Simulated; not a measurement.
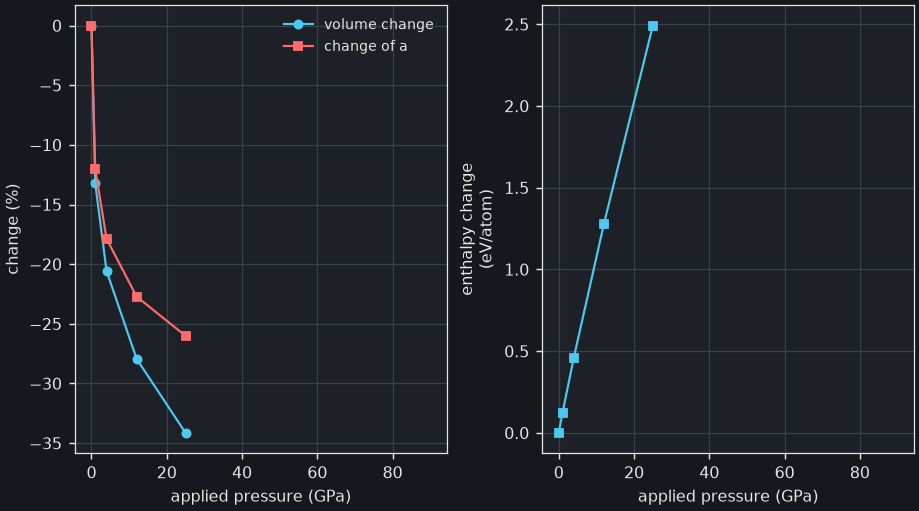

The plot gives the computed volume change, change of a and enthalpy change against applied pressure for MoS₂, space group R3m (No. 160).

Cell as given: a = 7.662 Å, b = 7.662 Å, c = 7.662 Å, α = 23.99°, β = 23.99°, γ = 23.99°; 3 atoms.

How it was computed, with an electronic-structure code: volume, enthalpy and cell of a crystal along a series of hydrostatic pressures at zero temperature, keeping its symmetry; changes are against the given cell; the k mesh follows the cell and the gap; plane waves with PAW datasets, Γ-centred k mesh; energies extrapolated to zero smearing. Level: PBE, no spin polarisation.

```
                        setting     value
                    wave cutoff    420 eV
                    occupations  Gaussian
        k mesh at zero pressure  12×12×12
smearing width at zero pressure   0.02 eV
```

The change of b equals the change of a; the change of c equals the change of a.

The points at applied pressure 50 GPa and 90 GPa are left out of the plot. What values does the calculation give there?

```json
{"applied pressure (GPa)": "50", "volume change (%)": "-41.19", "change of a (%)": "-29.20", "enthalpy change (eV/atom)": "4.60"}
{"applied pressure (GPa)": "90", "volume change (%)": "-47.79", "change of a (%)": "-31.65", "enthalpy change (eV/atom)": "7.60"}
```

Limits of the calculation: a crossing between the sampled k points may be missed; far from the equilibrium volume; weakly bound, no dispersion correction.

Run times: 7 timed runs behind this (inputs of 3 atoms) needed 41 s to 5.5 min of wall time each (median 1.8 min), on one thread of Arm Neoverse V1 or Intel Xeon Platinum 8488C (Sapphire Rapids). For example: PBE cell relaxation, 41 s. Launch command: `dft run input.yaml --threads 1 --pin off --max-ram 2560MiB --backend cpu --events-out ev --progress --plain --runs-dir out`. The hosts were shared with other jobs. The program was a development build.
